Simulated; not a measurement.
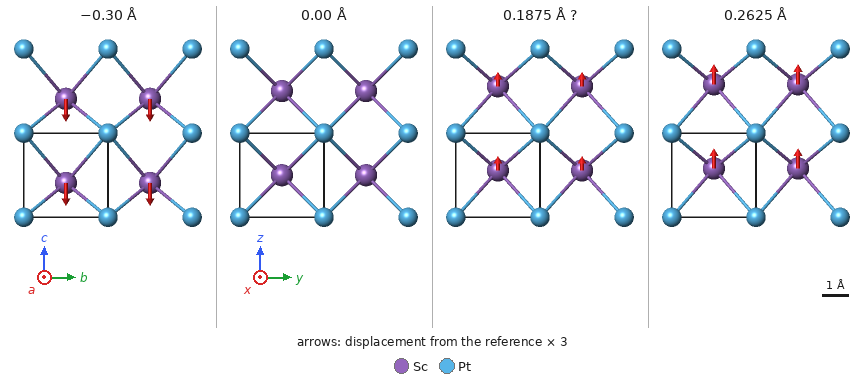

Crystalline ScPt (Pm-3m): the whole Sc sublattice is shifted rigidly, along Cartesian [0 0 1], all else fixed. A ball-and-stick model of the cell of the calculation, repeated 3 × 2 × 2 with one cell outlined, seen along the a axis. Red arrows: displacements from the reference.

Level of theory: DFT PBEsol, scalar-relativistic, plane waves, PAW. (plane-wave cutoff 420 eV; k-point mesh 14 × 14 × 14; occupations gaussian; smearing width 0.15 eV; no spin polarisation). Energies (free energies at the smearing named) are counted from the cell as listed in its source, which wasn't relaxed.

```json
{"displacement (Å)": "−0.3000", "E − E(ref) (meV/cell)": "166.8"}
{"displacement (Å)": "−0.1500", "E − E(ref) (meV/cell)": "40.1"}
{"displacement (Å)": "0.0000", "E − E(ref) (meV/cell)": "0.0"}
{"displacement (Å)": "0.0375", "E − E(ref) (meV/cell)": "2.5"}
{"displacement (Å)": "0.0750", "E − E(ref) (meV/cell)": "10.0"}
{"displacement (Å)": "0.1125", "E − E(ref) (meV/cell)": "22.5"}
{"displacement (Å)": "0.1875", "E − E(ref) (meV/cell)": "?"}
{"displacement (Å)": "0.2250", "E − E(ref) (meV/cell)": "91.6"}
{"displacement (Å)": "0.2625", "E − E(ref) (meV/cell)": "126.1"}
```

**Estimate the missing energy from the other rows, and compare with the calculation.**

A straight line between the two neighbours gives 68.6 meV/cell. A cubic through the four nearest rows (0.0750, 0.1125, 0.2250, 0.2625) gives, with Lagrange weights, (−0.2000)(10.0) + (0.5000)(22.5) + (1.0000)(91.6) + (−0.3000)(126.1) = 63.0 meV/cell. The calculation gives 63.1 meV/cell, so the cubic is 0.1 meV/cell too low and the straight line 5.5 meV/cell too high, as the curve bends upwards here.

The whole profile:

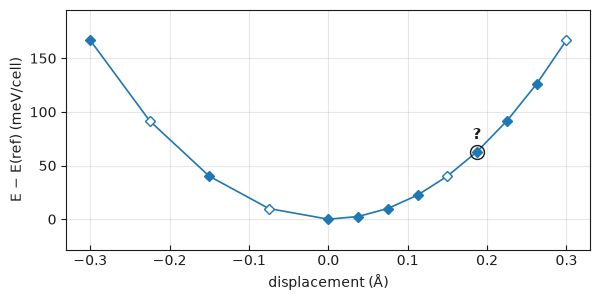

Run times: 9 of the runs behind this (PBEsol single point; inputs of 2 atoms) needed 4.8 to 18 s of wall time each (median 12 s), on one thread of Arm Neoverse V1 or Arm Neoverse V2. Launch command: `dft run input.yaml --threads 1 --pin off --max-ram 2560MiB --backend cpu --events-out ev --progress --plain --runs-dir out`. The hosts were shared with other jobs. The program was a development build.
